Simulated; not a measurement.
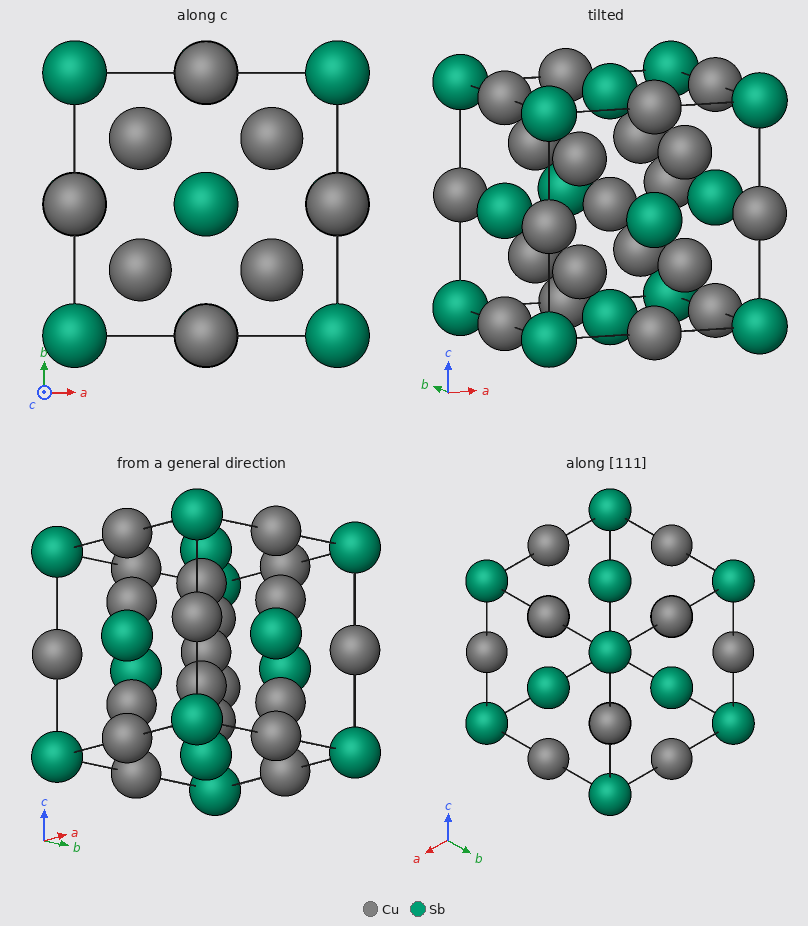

Drawn in the spheres-only manner and seen along the c axis, slightly off an axis, from a general direction and along [111]. One conventional unit cell is outlined, and atoms on its boundary appear in each equivalent place.

The box has a = 6.226 Å, b = 6.226 Å, c = 6.226 Å, α = 90.00°, β = 90.00°, γ = 90.00°.

**Find the formula by counting the atoms in the cell.**

Cu3Sb. The cell holds 12 Cu, 4 Sb, counting shared atoms by their share.

**Identify the Bravais lattice.**

Face-centred cubic.

**Determine the space group.**

Fm-3m (No. 225), with Cu on 4b, Cu on 8c and Sb on 4a.

**Which known structure type is this?**

D0₃ (BiF₃ or Fe₃Al type).

It goes back to a structure listed in the Materials Project. Earlier steps of the study may have refined or changed the cell and positions. An electronic-structure calculation with the program was run on it.

At this level of theory the cell isn't at rest (stretched, at -5 GPa), so its distances can differ from those at equilibrium, the more so the softer the solid.

Run time: the run behind this (4 atoms in its input) needed 31 s (wall time) on one thread (processor not recorded). The program was a development build.
